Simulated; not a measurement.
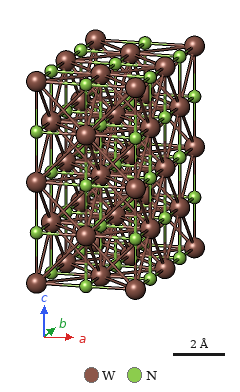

Solid WN (set up in Fm-3m) (coarse preliminary run), before the relaxation. The picture is a ball-and-stick view of the conventional cell (4 times the calculation's cell), repeated 1 × 2 × 2 with one cell outlined, seen slightly off an axis. Lengths and directions refer to the drawn axes.

Case: the second end member.

All numbers below come from DFT PBE, scalar-relativistic, plane waves, PAW.

Input file:
```yaml
crystal:
  lattice:
    - [0.0, 2.0592894514, 2.0592894514]
    - [2.0592894514, 0.0, 2.0592894514]
    - [2.0592894514, 2.0592894514, 0.0]
  atoms:
    - { symbol: W, position: [0.0, 0.0, 0.0] }
    - { symbol: "N", position: [0.5, 0.5, 0.5] }
basis:
  ecutwfc: 420
kpoints:
  mp_grid: { grid: [8, 8, 8] }
hamiltonian:
  xc: pbe
scf:
  occupations: { method: gaussian, width: 0.1 }
output:
  forces: true
  stress: true
  eigenvalues: true
relax:
  adjacent_minimum: "off"
  f_tol: 0.05
  max_steps: 80
  cell: { stress_tol: 0.5 }
```

Run as
```bash
dft run input.yaml --threads 2 --pin off --max-ram 5120MiB --backend cpu --events-out ev --progress --plain --runs-dir out
```

Where does the relaxation end?

The atoms keep their places relative to the cell (all moves are under 0.005 Å). The volume changes by +17.9 %, with a = b = c 4.119 → 4.351 Å (+5.7 %). Among the contacts that change: W1–W1 2.912 → 3.077 Å, W1–N2 2.059 → 2.176 Å. The space group stays Fm-3m (No. 225). Over 4 accepted moves (6 points after the start) the energy falls by 0.712 eV per cell of the calculation. All forces vanish by symmetry, so only the cell relaxes. Pressure: 84.65 GPa at the start and 0.06 GPa at the end. At 2 points the geometry stayed and the basis and grid were re-selected for the new cell (energy shift of 21.7 meV per cell of the calculation at most each time).

History of the run:

```
step  E − E(0), meV/atom  pressure, GPa  volume, Å³/atom                      note
   0                0.00          84.65            8.733                          
   1             -341.27           7.19           10.073                          
   2             -344.77           1.64           10.219                          
   3             -344.86           0.05           10.262                          
   4             -355.70           1.32           10.262  same geometry, new basis
   5             -355.74           0.05           10.299                          
   6             -355.86           0.06           10.299  same geometry, new basis
```

The end point in the same view:

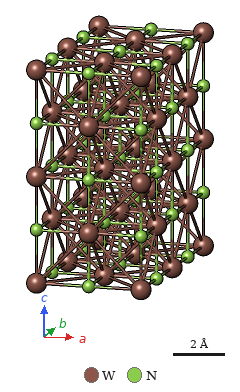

Cost: the PBE cell relaxation behind this (2 atoms in its input) took 2.6 s on 2 threads of Intel Xeon Platinum 8375C (Ice Lake), with a peak memory of 0.36 GiB. The host was shared with other jobs. The program was a development build.
